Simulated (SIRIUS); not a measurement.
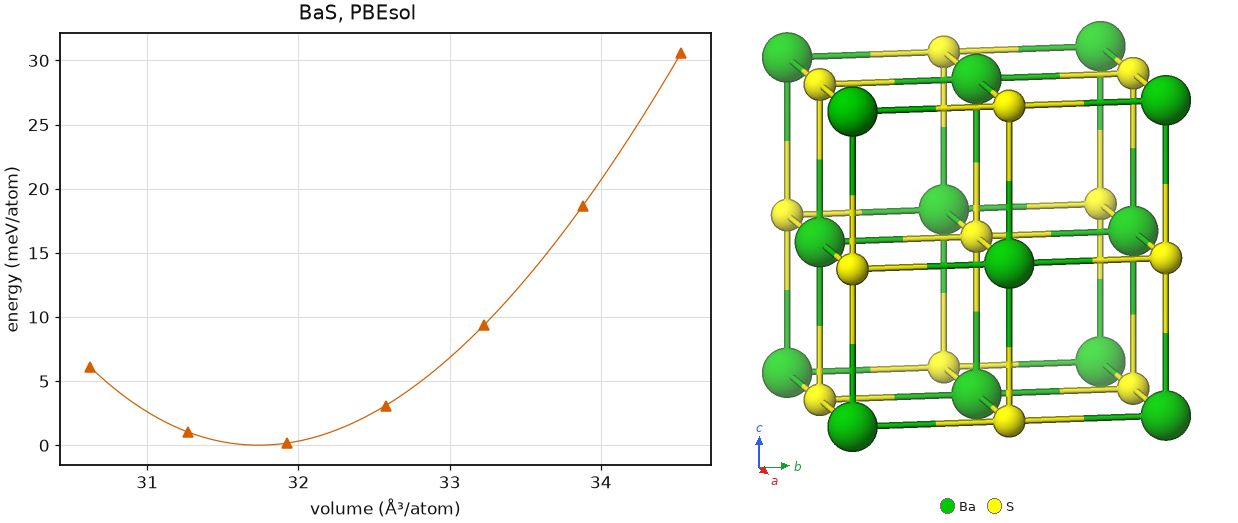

Plotted: energy against volume for BaS, space group Fm-3m (No. 225). The conventional cell is drawn beside the plot.

The given structure:
```
Ba S
1.0
     0.00000    3.19375    3.19375
     3.19375    0.00000    3.19375
     3.19375    3.19375    0.00000
Ba S
1 1
Direct
  0.00000 0.00000 0.00000
  0.50000 0.50000 0.50000
```

Calculation (SIRIUS 7.12.0): all-electron LAPW DFT, no spin polarisation; energies at scaled volumes of the given cell, shape and fractions fixed, counted from the fit's minimum, third-order Birch-Murnaghan fit. Level: PBEsol.

```csv
setting,value
k mesh,7×7×7
occupations,Fermi–Dirac
smearing width,0.05 eV
potentials,all electron FP LAPW
program settings,"basis apw+lo standard, gk cutoff 3.54 1/bohr, pw cutoff 20 1/bohr"
```

This calculation gives: equilibrium volume 31.74 Å³/atom and bulk modulus 46.7 GPa.

Now the level changes from PBEsol to PBE. Predict the effect.

The equilibrium volume rises from 31.74 to 33.21 Å³/atom (+4.6 %) and the bulk modulus falls from 46.7 to 41.6 GPa (−11 %).

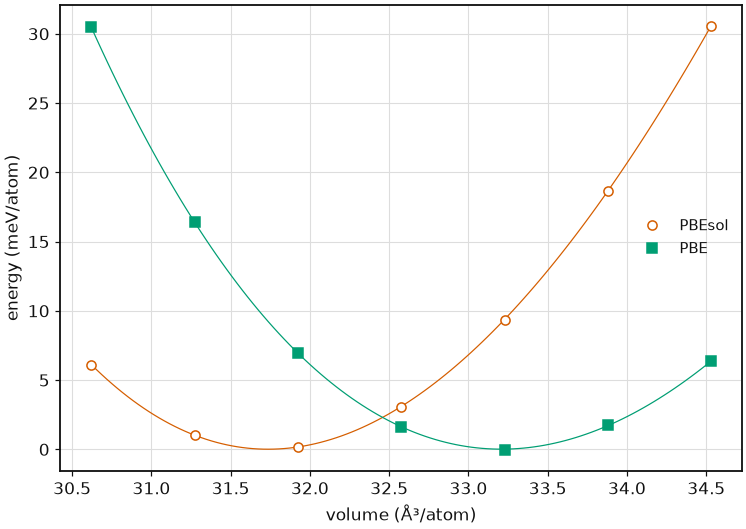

The two results together.

V0 and the bulk modulus come from third-order Birch–Murnaghan fits.

Wall times with 2 atoms in the input: PBEsol equation of state, 6.8 min on one thread of Intel Xeon Platinum 8488C (Sapphire Rapids); PBE equation of state, 7.5 min on one thread of Arm Neoverse V1. The times give a sense of scale, and aren't a controlled comparison. The hosts were shared, so the times are rough.
